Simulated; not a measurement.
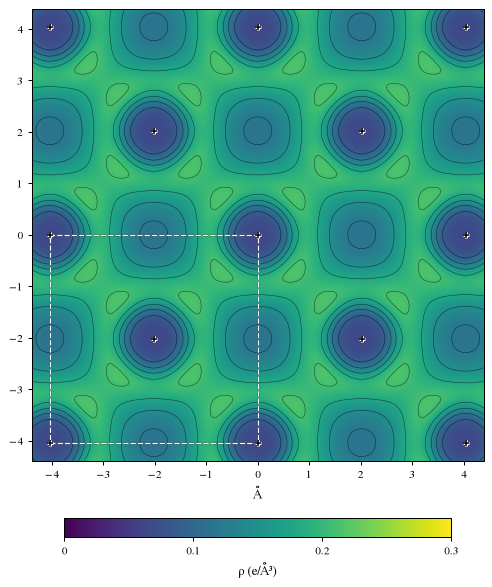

The valence electron density on a plane through atoms (crosses mark nuclei in the plane).

The calculation used an electronic-structure code, DFT PBE, scalar-relativistic, plane waves, PAW.

Candidates:
A. Al, a = 4.04 Å, b = 4.04 Å, c = 4.04 Å, α = 90.00°, β = 90.00°, γ = 90.00°. Space group Fm-3m; computed without spin polarisation.
B. AlGaN$_{2}$ (interface cell), a = 3.22 Å, b = 5.24 Å, c = 29.50 Å, α = 90.00°, β = 90.00°, γ = 90.00°. 
C. InGaP$_{2}$, a = 4.05 Å, b = 4.05 Å, c = 19.94 Å, α = 90.00°, β = 90.00°, γ = 120.00°. Space group R3m; a structure from a database of computed crystals, not necessarily the ambient phase.

### Which candidate gave the map?

Candidate A: Al on the (100) plane of the conventional cell, which holds Al. Al–Al (2.86 Å): ρ is about 0.2 e/Å³ halfway.

Run times: 3 timed runs behind this needed 2.4 s to 7.4 min of wall time each, on 2 to 4 threads of various Arm Neoverse and Intel Xeon processors. The hosts were shared with other jobs. The program was a development build.
